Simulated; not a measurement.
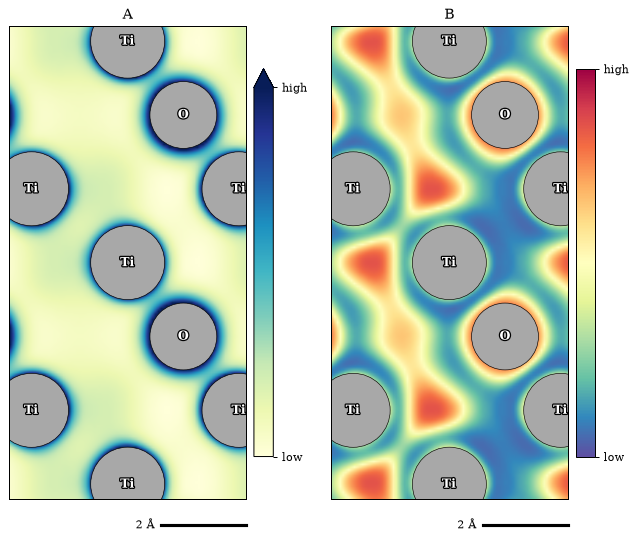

Ti2O: 2 fields on the (110) plane of the conventional cell, with unlabelled colour scales. Grey discs cover the atomic cores.

Space group P-3m1.

Level of theory: Kohn-Sham DFT of a periodic cell, RPBE, built-in PAW.

> The panels show electron localisation function and valence pseudo-density in some order. Assign them.

Panel A: valence pseudo-density. Panel B: electron localisation function. From the grid: Ti–O (2.17 Å): ρ is about 0.4 e/Å³ halfway; the ELF peaks at about 0.80 in the valence shell of O, 0.6 Å from its nucleus, and is about 0.10 at the midpoint (no localised pair shows between them). Ti–Ti (2.84 Å): ρ at the midpoint is about 0.22 e/Å³; the ELF is about 0.30 at the midpoint (no shared electron pair shows on this line).

The RPBE cell relaxation behind this (3 atoms in its input) needed 26 s of wall time on 2 threads of Intel Xeon at 2.7 GHz, with a peak memory of 0.4 GiB. The host was shared, so the time is rough. The program was a development build.
